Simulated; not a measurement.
# Ta2O5: geometry relaxation (part 2 of 2)

Continued. System: Ta2O5 (Pmmm, 7 atoms in the cell). Method: DFT PBEsol, scalar-relativistic, plane waves, PAW, no spin polarisation; cutoff 420 eV, 10×10×6 k-mesh, Gaussian smearing of 0.02 eV. The structure derives from an entry of the Crystallography Open Database. It belongs to a series of runs on one base structure; here: volume × 1.06, shape and atoms relaxed.

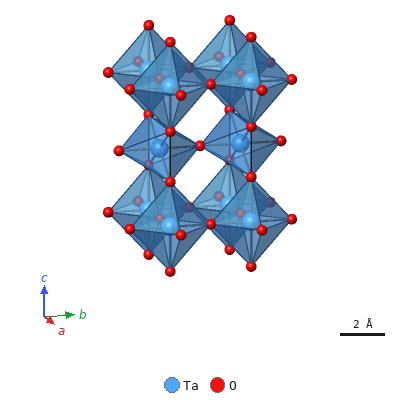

Figure 1. The geometry at step 3 of the log (polyhedral view of the cell of the calculation, seen slightly off an axis; polyhedra are completed across the faces of the cell).

```
basis re-selected at this cell: Δ(F+E_penalty+E_count) = -2.261e-4 eV, ΔP = +0.004 GPa vs the last step (what re-selecting the basis moved, of the pressure what is left beyond the Pulay correction that the steps carried, after the strain that the cell walked since its last selection, with what the two solves' SCF thresholds leave and, on support functions, any second-order correction that the steps lacked; it is no measure of the basis error at this ecutwfc). This SCF's stress stands 9.02e-2 GPa from its target on what of the cell is left free (relax.cell.stress_tol is 1.00e-1 GPa) and its largest allowed force component is 7.45e-4 eV/Å (relax.f_tol is 1.00e-2 eV/Å): within both
SCF converged after 6 iterations
Free energy (F): -22422.119389 eV
Harris-Foulkes:  -22422.119389 eV  (|F-HF|=1.82e-11)
Internal energy: -22422.119389 eV  (E = F + TS)
E sigma→0 (E₀):  -22422.119389 eV
Fermi energy:    8.067386 eV
--- Per-component energies (eV) ---
  E_band       = -540.429920
  E_kinetic    = 1586.905052
  E_local      = -3890.762209  (includes V_loc(G=0)·N_el)
  E_nonlocal   = 273.080402
  E_hartree    = 1381.180372
  E_xc         = -790.757260
  E_vxc        = -865.063339  (∫ρ·V_xc dr)
  E_paw        = -17305.326649  (= ΣΔE_a)
  E_vpaw       = -406.963406  (= ΣTr[D̂ρ^β])
  E_aug_tail   = 0.012510  (compensation charges beyond the density's cutoff)
  E_ewald      = -3677.055339
  E_core_change = 0.603732  (= ΣΔE_core)
  E_smearing   = -0.000000  (= −TS)
  E_closure    = 0.000000  (closes the sum)
  Σ components = -22422.119389   (vs F -22422.119389, Δ=0.00e0)
--- Forces (eV/Å), atoms counted from 1 ---
  atom   1  Ta    -0.00000000     0.00000000     0.00000000
  atom   2  Ta     0.00000000     0.00000000     0.00000000
  atom   3  O      0.00000000    -0.00000000     0.00074529
  atom   4  O     -0.00000000     0.00000000    -0.00074529
  atom   5  O      0.00000000     0.00000000     0.00000000
  atom   6  O      0.00000000    -0.00000000     0.00000000
  atom   7  O      0.00000000    -0.00000000     0.00000000
  max |Σ_I F_I| component: 1.08e-19 eV/Å
--- Stress (GPa, compression-positive) ---
      -10.613879       0.000000       0.000000
        0.000000     -10.529615       0.000000
        0.000000       0.000000     -10.436463
  P = ⅓ Tr σ = -10.5267 GPa (-105.267 kbar)
--- Band table (eV; the first three rows and the last of 144) ---
  k-point 0: bands = ["-62.1998", "-59.8534", "-28.7281", "-28.4640", "-28.3719", "-26.6386", "-26.4926", "-26.3010", "-10.9627", "-10.6684", "-10.2095", "-9.0828", "-9.0732", "1.4178", "2.4041", "4.2474", "4.2755", "4.3121", "4.9863", "5.0287", "5.1918", "5.6050", "5.9800", "5.9880", "6.2403", "6.8682", "6.9822", "7.2154", "8.2850", "8.7412", "9.0904", "9.8491", "10.1206", "10.9594", "11.9516"]
  k-point 1: bands = ["-62.1998", "-59.8534", "-28.7279", "-28.4639", "-28.3719", "-26.6386", "-26.4930", "-26.3010", "-10.9389", "-10.6739", "-10.1805", "-9.1802", "-9.0436", "1.5965", "2.4341", "4.2069", "4.2905", "4.3024", "4.9401", "4.9601", "5.2826", "5.6057", "5.9409", "5.9454", "6.0064", "6.7216", "6.9761", "7.2153", "8.4196", "8.7430", "9.1513", "9.9832", "10.1178", "10.8933", "12.2891"]
  k-point 2: bands = ["-62.1998", "-59.8534", "-28.7276", "-28.4639", "-28.3719", "-26.6386", "-26.4937", "-26.3010", "-10.8883", "-10.6880", "-10.1035", "-9.3427", "-9.0352", "2.0277", "2.4989", "4.1186", "4.2834", "4.3144", "4.8351", "4.8898", "5.3618", "5.4479", "5.6077", "5.8357", "5.8683", "6.6021", "6.9648", "7.2144", "8.6857", "8.7465", "9.2853", "10.1120", "10.2636", "10.7480", "12.9483"]
  k-point 143: bands = ["-62.1979", "-59.8517", "-28.7089", "-28.5564", "-28.4603", "-26.8498", "-26.4771", "-26.3969", "-9.7032", "-9.5404", "-9.3228", "-8.4348", "-7.6749", "0.5287", "0.7908", "1.5675", "2.1533", "2.2689", "2.4331", "3.5361", "3.8347", "3.9079", "4.4032", "4.4746", "4.7244", "5.7214", "6.9981", "7.9168", "8.7309", "10.9161", "11.2899", "11.9876", "13.4295", "13.5496", "15.2002"]
--- Relaxed structure (4 steps of the walk, 4 accepted, 1 SCFs on fresh bases) ---
  F+E_penalty+E_count = -22422.11938934 eV   max|allowed force component| = 7.453e-4 eV/Å   (the final SCF, on the basis selected at the relaxed cell)
  cell:  # Å, volume = 96.5790 Å³
    - [3.707038812662789, 0.0, 0.0]
    - [0.0, 3.908812638654762, 0.0]
    - [0.0, 0.0, 6.665161853201697]
  atoms:
    - { symbol: Ta, position: [0.49999999999999994, -2.7401344457110844e-38, 0.5] }
    - { symbol: Ta, position: [-1.3849229578230786e-35, -2.7401344457110844e-38, 0.0] }
    - { symbol: O, position: [3.785456084716415e-35, 6.850336114277712e-38, 0.32009609468788974] }
    - { symbol: O, position: [3.785456084716415e-35, 6.850336114277712e-38, 0.6799039053121104] }
    - { symbol: O, position: [0.49999999999999994, 0.5, 0.5] }
    - { symbol: O, position: [0.49999999999999994, -2.7401344457110844e-38, 0.0] }
    - { symbol: O, position: [-1.3849229578230786e-35, 0.5, 0.0] }
```

### Trajectory as extended XYZ (Å, eV, eV/Å), 5 frames, from step=1 to step=5
```
7
Lattice="3.7249 0.0000 0.0000 0.0000 3.9222 0.0000 0.0000 0.0000 6.6105" Properties=species:S:1:pos:R:3:forces:R:3 step=1 energy=-22422.10990 pressure_GPa=-11.55
Ta    1.8625    0.0000    3.3052    0.0000   0.0000   0.0000
Ta    0.0000    0.0000    0.0000    0.0000   0.0000   0.0000
O     0.0000    0.0000    2.1176    0.0000   0.0000  -0.0224
O     0.0000    0.0000    4.4929    0.0000   0.0000   0.0224
O     1.8625    1.9611    3.3052    0.0000   0.0000   0.0000
O     1.8625    0.0000    0.0000    0.0000   0.0000   0.0000
O     0.0000    1.9611    0.0000    0.0000   0.0000   0.0000
7
Lattice="3.7061 0.0000 0.0000 0.0000 3.9087 0.0000 0.0000 0.0000 6.6671" Properties=species:S:1:pos:R:3:forces:R:3 step=2 energy=-22422.11724 pressure_GPa=-10.48
Ta    1.8530    0.0000    3.3336    0.0000   0.0000   0.0000
Ta    0.0000    0.0000    0.0000    0.0000   0.0000   0.0000
O     0.0000    0.0000    2.1256    0.0000   0.0000   0.2259
O     0.0000    0.0000    4.5415    0.0000   0.0000  -0.2259
O     1.8530    1.9543    3.3336    0.0000   0.0000   0.0000
O     1.8530    0.0000    0.0000    0.0000   0.0000   0.0000
O     0.0000    1.9543    0.0000    0.0000   0.0000   0.0000
7
Lattice="3.7081 0.0000 0.0000 0.0000 3.9087 0.0000 0.0000 0.0000 6.6633" Properties=species:S:1:pos:R:3:forces:R:3 step=3 energy=-22422.11908 pressure_GPa=-10.56
Ta    1.8541    0.0000    3.3317    0.0000   0.0000   0.0000
Ta    0.0000    0.0000    0.0000    0.0000   0.0000   0.0000
O     0.0000    0.0000    2.1315    0.0000   0.0000   0.0405
O     0.0000    0.0000    4.5319    0.0000   0.0000  -0.0405
O     1.8541    1.9544    3.3317    0.0000   0.0000   0.0000
O     1.8541    0.0000    0.0000    0.0000   0.0000   0.0000
O     0.0000    1.9544    0.0000    0.0000   0.0000   0.0000
7
Lattice="3.7070 0.0000 0.0000 0.0000 3.9088 0.0000 0.0000 0.0000 6.6652" Properties=species:S:1:pos:R:3:forces:R:3 step=4 energy=-22422.11916 pressure_GPa=-10.53
Ta    1.8535    0.0000    3.3326    0.0000   0.0000   0.0000
Ta    0.0000    0.0000    0.0000    0.0000   0.0000   0.0000
O     0.0000    0.0000    2.1335    0.0000   0.0000   0.0010
O     0.0000    0.0000    4.5317    0.0000   0.0000  -0.0010
O     1.8535    1.9544    3.3326    0.0000   0.0000   0.0000
O     1.8535    0.0000    0.0000    0.0000   0.0000   0.0000
O     0.0000    1.9544    0.0000    0.0000   0.0000   0.0000
7
Lattice="3.7070 0.0000 0.0000 0.0000 3.9088 0.0000 0.0000 0.0000 6.6652" Properties=species:S:1:pos:R:3:forces:R:3 step=5 energy=-22422.11939 pressure_GPa=-10.53
Ta    1.8535    0.0000    3.3326    0.0000   0.0000   0.0000
Ta    0.0000    0.0000    0.0000    0.0000   0.0000   0.0000
O     0.0000    0.0000    2.1335    0.0000   0.0000   0.0007
O     0.0000    0.0000    4.5317    0.0000   0.0000  -0.0007
O     1.8535    1.9544    3.3326    0.0000   0.0000   0.0000
O     1.8535    0.0000    0.0000    0.0000   0.0000   0.0000
O     0.0000    1.9544    0.0000    0.0000   0.0000   0.0000
```

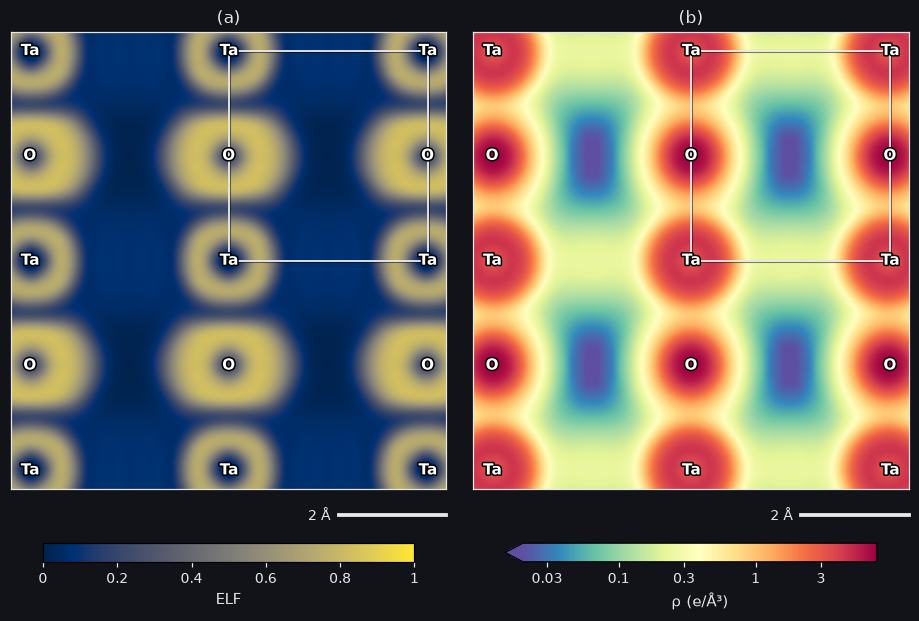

Figure 2. (a) ELF; (b) valence charge density (pseudo) on the (001) plane of the conventional cell. The section cuts through Ta and O sites. Ta–O (1.95 Å): ρ at the midpoint is about 0.98 e/Å³; the ELF peaks at about 0.85 in the valence shell of O, 0.6 Å from its nucleus, and drops to about 0.20 between the two atoms. Away from the nuclei the density in this plane falls to 0.02 e/Å³ at its lowest. The strong features right at Ta lie inside the PAW spheres (semicore, d or f shells) and say nothing about bonding. The fields are those of the smooth PAW valence density.

This output came from the following input.

### Input
```yaml
crystal:
  lattice:
    - [3.7249298911, 0.0, 0.0]
    - [0.0, 3.9222078824, 0.0]
    - [0.0, 0.0, 6.6104949199]
  atoms:
    - { symbol: Ta, position: [0.5, 0.0, 0.5] }
    - { symbol: Ta, position: [0.0, 0.0, 0.0] }
    - { symbol: O, position: [0.0, 0.0, 0.3203432989] }
    - { symbol: O, position: [0.0, 0.0, 0.6796567011] }
    - { symbol: O, position: [0.5, 0.5, 0.5] }
    - { symbol: O, position: [0.5, 0.0, 0.0] }
    - { symbol: O, position: [0.0, 0.5, 0.0] }
basis:
  ecutwfc: 420
kpoints:
  mp_grid: { grid: [10, 10, 6] }
hamiltonian:
  xc: pbesol
scf:
  occupations: { method: gaussian, width: 0.02 }
output:
  forces: true
  stress: true
  eigenvalues: true
  write_density: true
  write_potential: true
  elf: true
  volumetric_format: npy
relax:
  adjacent_minimum: "off"
  f_tol: 0.01
  max_steps: 30
  cell: { stress_tol: 0.1, fix: [volume] }
```

Run as:
```bash
dft run input.yaml --threads 2 --pin off --max-ram 5120MiB --backend cpu --events-out ev --progress --plain --runs-dir out
```

### Summary

| quantity | value |
| --- | --- |
| outcome | converged |
| space group (tolerance 0.01 Å) | Pmmm (47) |
| electrons treated | 56 |
| free energy | −22422.1194 eV |
| Fermi energy | 8.067 eV |
| gap on the k-point mesh | 0.30 eV |
| pressure | −10.53 GPa |
| final volume | 96.58 Å³ |
| largest force (length of the vector) at the end | 0.001 eV/Å |
| final cell | a = 3.707 Å, b = 3.909 Å, c = 6.665 Å, α = 90.00°, β = 90.00°, γ = 90.00° |
| hardware | 2 threads of Arm Neoverse V2, 24 GiB of memory available, shared host |
| wall time | 65 s (CPU time 2.2 min) |
| peak memory | 0.62 GiB |

Spin–orbit coupling is left out, which matters for Ta. The cell is under a tension of 10.5 GPa at this level, so it is not at its volume of zero pressure.
